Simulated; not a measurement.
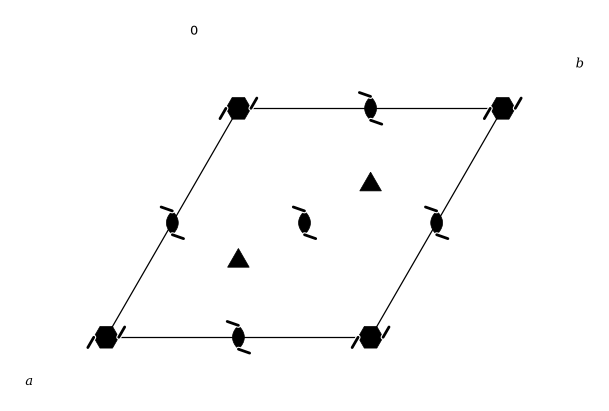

Symmetry elements of a space group, projected down c, computed from the operations of a computed or model structure of composition PI3.

Symbols follow the International Tables: origin at the upper left, the third axis towards the viewer; heavy, dashed, dotted, dash-dotted and dash-dot-dot lines are mirror, in-plane glide, out-of-plane glide, diagonal (n; with arrows d) and double (e) glide planes seen edge on; arrows at the rim are 2 (full head) and 2₁ (half head) axes in the plane; the corner sign is a plane parallel to the page; fractions are heights. Handed screw axes carry their printed symbol instead of tails.

Which space group is it?

Answer. P6_3 (No. 173); primitive hexagonal, point group 6, 6 general positions a cell.

List the elements shown.

Answer. 6₃ axes along c at (0, 0); 3 axes along c at (1/3, 2/3), (2/3, 1/3); 2₁ axes along c at (0, 1/2), (1/2, 0), (1/2, 1/2). Heights repeat every half period; positions are (a, b) fractions, modulo 1.

Write the general positions (in any order).

Answer. x, y, z; x−y, x, z+1/2; −y, x−y, z; −x, −y, z+1/2; −x+y, −x, z; y, −x+y, z+1/2

Cost: the PBE+D3(BJ) single point behind this (16 atoms in its input) needed 8.4 s on 4 threads (processor not recorded). The command was `dft run input.yaml --threads 4 --pin off --max-ram 5120MiB --backend cpu --events-out ev --progress --plain --runs-dir out`. The program was a development build.
